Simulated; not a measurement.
## Geometry relaxation, with input and output: GeSb4Te7 (part 2 of 2)

Continued. System: GeSb4Te7 (P-3m1, 12 atoms in the cell). Method: DFT PBEsol, scalar-relativistic, plane waves, PAW, no spin polarisation; cutoff 420 eV, 12×12×2 k-mesh, Gaussian smearing of 0.1 eV. The structure derives from a Materials Project entry. It belongs to a series of runs on one base structure; here: equal strain along all axes, cell held, atoms relaxed: +2.0 %.

Geometry of the input (Å; fractional positions):
```
4.3397  0.0000  0.0000
-2.1699  3.7583  0.0000
0.0000  0.0000  23.8350
Ge 0.0000  0.0000  0.5000
Sb 0.6667  0.3333  0.9160
Sb 0.3333  0.6667  0.3443
Sb 0.3333  0.6667  0.0840
Sb 0.6667  0.3333  0.6557
Te 0.3333  0.6667  0.8426
Te 0.6667  0.3333  0.1574
Te 0.0000  0.0000  0.7288
Te 0.6667  0.3333  0.4292
Te 0.3333  0.6667  0.5708
Te 0.0000  0.0000  0.0000
Te 0.0000  0.0000  0.2712
```

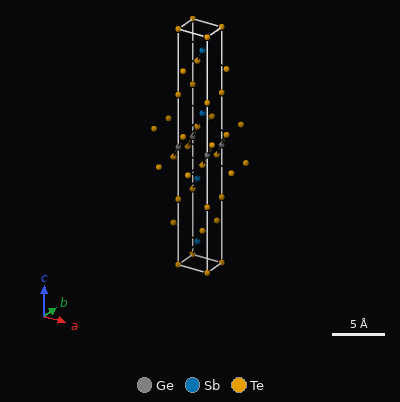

*The geometry at step 3 of the log (ball-and-stick view of the cell of the calculation, seen slightly off an axis; bonded neighbours outside the cell are drawn too).*

Output, continued:
```
SCF iter   1: F=—  HF=-78197.706518 eV  |F-HF|=—  |Δ(HF+E_count)|=         —  Δρ=1.09e-5  dr2=5.17e-7  ethr=2.78e-10  ⟨swp⟩=1.0  Hψ=10108  notcnv=0
preconditioner: auto → Resta (q_TF=auto, 2.413 Å⁻¹)  ε∞=4.5  [insulator: Δε(μ)=0.184 eV  Ē_g=8.174 eV  σ=0.100 eV  W_gap=0.81  n_scr=96 (ndim 8)  ℏωp=15.3 eV  f_vac=0.019  D(μ)=0.04/eV (n_scr^D=0)  ε∞_Penn≈4.5]
SCF iter   2: F=—  HF=-78197.706512 eV  |F-HF|=—  |Δ(HF+E_count)|=   6.55e-6  Δρ=6.74e-6  dr2=2.46e-7  ethr=2.78e-10  ⟨swp⟩=2.0  Hψ=5234  notcnv=0
SCF iter   3: F=—  HF=-78197.706512 eV  |F-HF|=—  |Δ(HF+E_count)|=   6.90e-8  Δρ=3.28e-6  dr2=4.68e-7  ethr=1.32e-10  ⟨swp⟩=2.0  Hψ=4437  notcnv=0
SCF iter   4: F=-78197.706512 eV  HF=-78197.706512 eV  |F-HF|=6.18e-8  |Δ(HF+E_count)|=   1.00e-8  Δρ=1.64e-6  dr2=6.38e-8  ethr=3.44e-11  ⟨swp⟩=6.3  Hψ=24644  notcnv=0
SCF 5 converged in 4 iterations: F = -78197.706512 eV  dr2 = 6.38e-8
relax step   5: F+E_penalty+E_count = -78197.70651157 eV  Δ(F+E_penalty+E_count) = -9.713e-8 eV  max|allowed force component| = 2.999e-3 eV/Å  Δτ_max = 0.0000 Å  (4 SCF iters, accepted)
SCF converged after 4 iterations
Free energy (F): -78197.706512 eV
Harris-Foulkes:  -78197.706512 eV  (|F-HF|=6.18e-8)
Internal energy: -78197.706329 eV  (E = F + TS)
E sigma→0 (E₀):  -78197.706420 eV
Entropy (-TS):   -0.000183 eV (-0.015 meV/atom)
Fermi energy:    8.705567 eV
--- Per-component energies (eV) ---
  E_band       = -2745.788359
  E_kinetic    = 2196.751433
  E_local      = -18832.151687  (includes V_loc(G=0)·N_el)
  E_nonlocal   = -288.091085
  E_hartree    = 10142.005909
  E_xc         = -1485.901513
  E_vxc        = -1176.329128  (∫ρ·V_xc dr)
  E_paw        = -52058.910400  (= ΣΔE_a)
  E_vpaw       = -4929.985536  (= ΣTr[D̂ρ^β])
  E_aug_tail   = -0.001005  (compensation charges beyond the density's cutoff)
  E_ewald      = -17876.277052
  E_core_change = 4.869071  (= ΣΔE_core)
  E_smearing   = -0.000183  (= −TS)
  E_closure    = 0.000000  (closes the sum)
  Σ components = -78197.706512   (vs F -78197.706512, Δ=0.00e0)
--- Forces (eV/Å), atoms counted from 1 ---
  atom   1  Ge     0.00000000    -0.00000000     0.00000000
  atom   2  Sb    -0.00000000     0.00000000     0.00156985
  atom   3  Sb     0.00000000     0.00000000     0.00236636
  atom   4  Sb    -0.00000000    -0.00000000    -0.00156985
  atom   5  Sb     0.00000000    -0.00000000    -0.00236636
  atom   6  Te     0.00000000    -0.00000000     0.00065272
  atom   7  Te    -0.00000000     0.00000000    -0.00065272
  atom   8  Te    -0.00000000     0.00000000    -0.00299898
  atom   9  Te     0.00000000    -0.00000000    -0.00293300
  atom  10  Te    -0.00000000     0.00000000     0.00293300
  atom  11  Te    -0.00000000     0.00000000     0.00000000
  atom  12  Te     0.00000000    -0.00000000     0.00299898
  max |Σ_I F_I| component: 8.10e-18 eV/Å
--- Stress (GPa, compression-positive) ---
       -2.133420       0.000000       0.000000
        0.000000      -2.133420      -0.000000
        0.000000      -0.000000      -1.316864
  P = ⅓ Tr σ = -1.8612 GPa (-18.612 kbar)
--- Band table (eV; the first three rows and the last of 38) ---
  k-point 0: bands = ["-28.1774", "-28.1774", "-28.1774", "-28.1774", "-28.1654", "-28.1654", "-28.1654", "-28.1654", "-28.1614", "-28.1614", "-28.1614", "-28.1614", "-28.1601", "-28.1601", "-28.1502", "-28.1502", "-28.1502", "-28.1502", "-28.1455", "-28.1455", "-28.0381", "-28.0319", "-28.0319", "-28.0156", "-28.0154", "-28.0149", "-28.0149", "-28.0141", "-28.0141", "-28.0058", "-28.0058", "-28.0038", "-28.0038", "-28.0037", "-28.0037", "-20.8035", "-20.8035", "-20.8035", "-20.8035", "-20.8023", "-20.8023", "-20.8017", "-20.8017", "-20.8010", "-20.8010", "-20.8007", "-20.8004", "-20.7997", "-20.7997", "-20.7997", "-20.7997", "-20.7988", "-20.7988", "-20.7985", "-20.7985", "-16.1332", "-16.1332", "-16.1296", "-16.1275", "-16.1275", "-4.3421", "-4.2415", "-4.0598", "-3.6987", "-3.3161", "-2.6300", "-2.5630", "0.0628", "0.0700", "0.9877", "1.6028", "2.6232", "5.9467", "6.4162", "6.6226", "6.6226", "6.7004", "6.7004", "6.7107", "6.7107", "6.8146", "6.8697", "6.8697", "7.1235", "7.1235", "7.3811", "7.3811", "7.4149", "7.4478", "7.4478", "7.4770", "8.2889", "8.5053", "8.9853", "9.0203", "9.1353", "9.1353", "9.2125", "9.2125", "9.7090", "9.8021", "9.8021", "10.2897", "10.3590", "10.3590", "10.9575", "11.1313", "11.1313", "13.3296", "13.6991", "13.9192", "13.9192"]
  k-point 1: bands = ["-28.1774", "-28.1774", "-28.1774", "-28.1774", "-28.1654", "-28.1654", "-28.1654", "-28.1654", "-28.1614", "-28.1614", "-28.1614", "-28.1614", "-28.1601", "-28.1601", "-28.1502", "-28.1502", "-28.1502", "-28.1502", "-28.1455", "-28.1455", "-28.0381", "-28.0319", "-28.0319", "-28.0156", "-28.0154", "-28.0149", "-28.0149", "-28.0141", "-28.0141", "-28.0058", "-28.0058", "-28.0038", "-28.0038", "-28.0037", "-28.0037", "-20.8035", "-20.8035", "-20.8035", "-20.8035", "-20.8023", "-20.8023", "-20.8017", "-20.8017", "-20.8010", "-20.8010", "-20.8007", "-20.8004", "-20.7997", "-20.7997", "-20.7997", "-20.7997", "-20.7988", "-20.7988", "-20.7985", "-20.7985", "-16.1332", "-16.1332", "-16.1296", "-16.1275", "-16.1275", "-4.3175", "-4.2881", "-4.0079", "-3.7580", "-3.2572", "-2.7437", "-2.4753", "-0.1104", "0.3209", "0.8503", "1.6767", "2.6035", "6.0176", "6.2692", "6.6223", "6.6223", "6.6935", "6.6935", "6.7213", "6.7213", "6.8611", "6.8611", "6.9896", "7.1433", "7.1433", "7.2184", "7.3359", "7.3359", "7.4798", "7.4798", "7.5857", "8.2418", "8.6137", "8.7980", "9.0581", "9.0581", "9.1549", "9.3341", "9.3341", "9.6853", "9.7288", "9.7288", "10.2964", "10.3966", "10.3966", "10.9570", "11.1203", "11.1203", "13.3398", "13.7226", "13.8832", "13.9822"]
  k-point 2: bands = ["-28.1773", "-28.1773", "-28.1773", "-28.1773", "-28.1654", "-28.1654", "-28.1654", "-28.1654", "-28.1614", "-28.1614", "-28.1613", "-28.1613", "-28.1600", "-28.1600", "-28.1502", "-28.1502", "-28.1502", "-28.1502", "-28.1455", "-28.1455", "-28.0381", "-28.0319", "-28.0319", "-28.0155", "-28.0153", "-28.0149", "-28.0149", "-28.0141", "-28.0141", "-28.0057", "-28.0057", "-28.0038", "-28.0038", "-28.0037", "-28.0036", "-20.8036", "-20.8036", "-20.8032", "-20.8032", "-20.8024", "-20.8020", "-20.8018", "-20.8014", "-20.8008", "-20.8008", "-20.8006", "-20.8002", "-20.7998", "-20.7998", "-20.7997", "-20.7997", "-20.7990", "-20.7989", "-20.7986", "-20.7985", "-16.1333", "-16.1331", "-16.1295", "-16.1275", "-16.1274", "-4.2815", "-4.1812", "-4.0016", "-3.6434", "-3.2670", "-2.5955", "-2.5297", "0.0667", "0.0738", "0.9302", "1.5021", "2.4685", "5.8403", "5.8772", "6.0204", "6.1822", "6.3570", "6.3846", "6.4429", "6.5742", "6.6283", "6.7382", "6.7944", "6.9118", "7.0847", "7.1371", "7.4684", "7.4785", "7.5294", "7.8689", "8.0962", "8.1757", "8.3808", "8.9354", "9.1715", "9.2976", "9.3352", "9.4451", "9.4990", "9.7335", "9.8413", "10.1630", "10.3345", "10.5068", "10.7076", "11.1155", "11.2253", "11.3092", "13.2525", "13.4269", "13.5549", "13.6857"]
  k-point 37: bands = ["-28.1766", "-28.1766", "-28.1765", "-28.1765", "-28.1655", "-28.1655", "-28.1654", "-28.1654", "-28.1611", "-28.1611", "-28.1608", "-28.1608", "-28.1590", "-28.1590", "-28.1505", "-28.1505", "-28.1503", "-28.1503", "-28.1447", "-28.1447", "-28.0374", "-28.0322", "-28.0322", "-28.0156", "-28.0152", "-28.0152", "-28.0142", "-28.0142", "-28.0140", "-28.0049", "-28.0049", "-28.0031", "-28.0029", "-28.0029", "-28.0028", "-20.8036", "-20.8036", "-20.8025", "-20.8025", "-20.8023", "-20.8023", "-20.8019", "-20.8007", "-20.8003", "-20.8003", "-20.8003", "-20.8003", "-20.7991", "-20.7991", "-20.7990", "-20.7987", "-20.7987", "-20.7987", "-20.7981", "-20.7981", "-16.1343", "-16.1343", "-16.1283", "-16.1268", "-16.1268", "-2.2723", "-2.2614", "-2.2577", "-2.2493", "-2.2493", "-2.2393", "-2.2393", "-0.9282", "-0.9282", "-0.9057", "-0.9057", "0.2750", "3.6621", "3.7941", "3.7941", "4.0843", "4.0843", "4.1496", "4.5173", "4.5173", "4.7383", "5.0154", "5.3724", "5.3724", "6.1678", "6.1678", "6.2353", "6.6903", "7.2480", "7.2480", "8.0207", "8.0274", "8.0274", "9.6006", "9.8099", "9.8099", "10.6808", "10.8644", "10.8644", "11.2649", "11.2649", "11.3602", "12.3566", "12.5344", "12.5344", "13.2287", "13.4324", "13.4324", "13.9415", "13.9415", "14.1375", "14.2516"]
--- Relaxed structure (5 steps of the walk, 5 accepted, 0 SCFs on fresh bases) ---
  F+E_penalty+E_count = -78197.70651157 eV   max|allowed force component| = 2.999e-3 eV/Å
  atoms:
    - { symbol: Ge, position: [1.7816338755144862e-32, 1.245524744758067e-34, 0.5000000000000001] }
    - { symbol: Sb, position: [0.6666666666666667, 0.33333333333333337, 0.9179331679569298] }
    - { symbol: Sb, position: [0.33333333333333337, 0.6666666666666666, 0.3474205662827864] }
    - { symbol: Sb, position: [0.33333333333333337, 0.6666666666666666, 0.08206683204307046] }
    - { symbol: Sb, position: [0.6666666666666667, 0.33333333333333337, 0.6525794337172138] }
    - { symbol: Te, position: [0.33333333333333337, 0.6666666666666666, 0.8473394959228836] }
    - { symbol: Te, position: [0.6666666666666667, 0.33333333333333337, 0.15266050407711676] }
    - { symbol: Te, position: [1.9073458957934877e-32, 8.93219173263049e-34, 0.7229497848054146] }
    - { symbol: Te, position: [0.6666666666666667, 0.33333333333333337, 0.4304838256776345] }
    - { symbol: Te, position: [0.33333333333333337, 0.6666666666666666, 0.5695161743223657] }
    - { symbol: Te, position: [-2.5482151774590403e-32, 2.4412284950863664e-34, 1.6982137608561752e-19] }
    - { symbol: Te, position: [1.865859780428911e-32, -8.832549750261151e-34, 0.27705021519458556] }
```

Trajectory as extended XYZ (Å, eV, eV/Å), 5 frames, from step=1 to step=5:
```
12
Lattice="4.3397 0.0000 0.0000 -2.1699 3.7583 0.0000 0.0000 0.0000 23.8350" Properties=species:S:1:pos:R:3:forces:R:3 step=1 energy=-78197.63551
Ge    0.0000    0.0000   11.9175    0.0000   0.0000   0.0000
Sb    2.1699    1.2528   21.8322    0.0000   0.0000  -0.1384
Sb    0.0000    2.5055    8.2064    0.0000   0.0000  -0.1562
Sb    0.0000    2.5055    2.0028    0.0000   0.0000   0.1384
Sb    2.1699    1.2528   15.6286    0.0000   0.0000   0.1562
Te    0.0000    2.5055   20.0844    0.0000   0.0000   0.3511
Te    2.1699    1.2528    3.7506    0.0000   0.0000  -0.3511
Te    0.0000    0.0000   17.3714    0.0000   0.0000  -0.3544
Te    2.1699    1.2528   10.2294    0.0000   0.0000  -0.0199
Te    0.0000    2.5055   13.6056    0.0000   0.0000   0.0199
Te    0.0000    0.0000    0.0000    0.0000   0.0000   0.0000
Te    0.0000    0.0000    6.4636    0.0000   0.0000   0.3544
12
Lattice="4.3397 0.0000 0.0000 -2.1699 3.7583 0.0000 0.0000 0.0000 23.8350" Properties=species:S:1:pos:R:3:forces:R:3 step=2 energy=-78197.69472
Ge    0.0000    0.0000   11.9175    0.0000   0.0000   0.0000
Sb    2.1699    1.2528   21.8517    0.0000   0.0000   0.1477
Sb    0.0000    2.5055    8.2195    0.0000   0.0000   0.1515
Sb    0.0000    2.5055    1.9833    0.0000   0.0000  -0.1477
Sb    2.1699    1.2528   15.6154    0.0000   0.0000  -0.1515
Te    0.0000    2.5055   20.1798    0.0000   0.0000  -0.0430
Te    2.1699    1.2528    3.6552    0.0000   0.0000   0.0430
Te    0.0000    0.0000   17.2807    0.0000   0.0000   0.0363
Te    2.1699    1.2528   10.2289    0.0000   0.0000   0.0226
Te    0.0000    2.5055   13.6061    0.0000   0.0000  -0.0226
Te    0.0000    0.0000    0.0000    0.0000   0.0000   0.0000
Te    0.0000    0.0000    6.5542    0.0000   0.0000  -0.0363
12
Lattice="4.3397 0.0000 0.0000 -2.1699 3.7583 0.0000 0.0000 0.0000 23.8350" Properties=species:S:1:pos:R:3:forces:R:3 step=3 energy=-78197.70422
Ge    0.0000    0.0000   11.9175    0.0000   0.0000   0.0000
Sb    2.1699    1.2528   21.8814    0.0000   0.0000  -0.0066
Sb    0.0000    2.5055    8.3100    0.0000   0.0000  -0.0106
Sb    0.0000    2.5055    1.9536    0.0000   0.0000   0.0066
Sb    2.1699    1.2528   15.5250    0.0000   0.0000   0.0106
Te    0.0000    2.5055   20.1995    0.0000   0.0000  -0.0039
Te    2.1699    1.2528    3.6354    0.0000   0.0000   0.0039
Te    0.0000    0.0000   17.2002    0.0000   0.0000   0.0174
Te    2.1699    1.2528   10.2844    0.0000   0.0000  -0.0636
Te    0.0000    2.5055   13.5505    0.0000   0.0000   0.0636
Te    0.0000    0.0000    0.0000    0.0000   0.0000   0.0000
Te    0.0000    0.0000    6.6348    0.0000   0.0000  -0.0174
12
Lattice="4.3397 0.0000 0.0000 -2.1699 3.7583 0.0000 0.0000 0.0000 23.8350" Properties=species:S:1:pos:R:3:forces:R:3 step=4 energy=-78197.70651
Ge    0.0000    0.0000   11.9175    0.0000   0.0000   0.0000
Sb    2.1699    1.2528   21.8789    0.0000   0.0000   0.0016
Sb    0.0000    2.5055    8.2808    0.0000   0.0000   0.0023
Sb    0.0000    2.5055    1.9561    0.0000   0.0000  -0.0016
Sb    2.1699    1.2528   15.5542    0.0000   0.0000  -0.0023
Te    0.0000    2.5055   20.1963    0.0000   0.0000   0.0007
Te    2.1699    1.2528    3.6387    0.0000   0.0000  -0.0007
Te    0.0000    0.0000   17.2315    0.0000   0.0000  -0.0031
Te    2.1699    1.2528   10.2606    0.0000   0.0000  -0.0028
Te    0.0000    2.5055   13.5744    0.0000   0.0000   0.0028
Te    0.0000    0.0000    0.0000    0.0000   0.0000   0.0000
Te    0.0000    0.0000    6.6035    0.0000   0.0000   0.0031
12
Lattice="4.3397 0.0000 0.0000 -2.1699 3.7583 0.0000 0.0000 0.0000 23.8350" Properties=species:S:1:pos:R:3:forces:R:3 step=5 energy=-78197.70651
Ge    0.0000    0.0000   11.9175    0.0000   0.0000   0.0000
Sb    2.1699    1.2528   21.8789    0.0000   0.0000   0.0016
Sb    0.0000    2.5055    8.2808    0.0000   0.0000   0.0024
Sb    0.0000    2.5055    1.9561    0.0000   0.0000  -0.0016
Sb    2.1699    1.2528   15.5542    0.0000   0.0000  -0.0024
Te    0.0000    2.5055   20.1963    0.0000   0.0000   0.0007
Te    2.1699    1.2528    3.6387    0.0000   0.0000  -0.0007
Te    0.0000    0.0000   17.2315    0.0000   0.0000  -0.0030
Te    2.1699    1.2528   10.2606    0.0000   0.0000  -0.0029
Te    0.0000    2.5055   13.5744    0.0000   0.0000   0.0029
Te    0.0000    0.0000    0.0000    0.0000   0.0000   0.0000
Te    0.0000    0.0000    6.6035    0.0000   0.0000   0.0030
```

Results in brief:

| quantity | value |
| --- | --- |
| outcome | converged |
| space group (tolerance 0.01 Å) | P-3m1 (164) |
| electrons treated | 186 |
| free energy | −78197.7065 eV |
| Fermi energy | 8.706 eV |
| gap on the k-point mesh | 0.18 eV |
| pressure | −1.86 GPa |
| final volume | 388.75 Å³ |
| largest force (length of the vector) at the end | 0.003 eV/Å |
| final cell | a = 4.340 Å, b = 4.340 Å, c = 23.835 Å, α = 90.00°, β = 90.00°, γ = 120.00° |
| hardware | 2 threads of Intel Xeon (Sapphire Rapids), 64 GiB of memory available, shared host |
| wall time | 3 min (CPU time 6 min) |
| peak memory | 1.6 GiB |

Remarks:

The program warns: the SCF threshold is looser than advised for the printed stress.
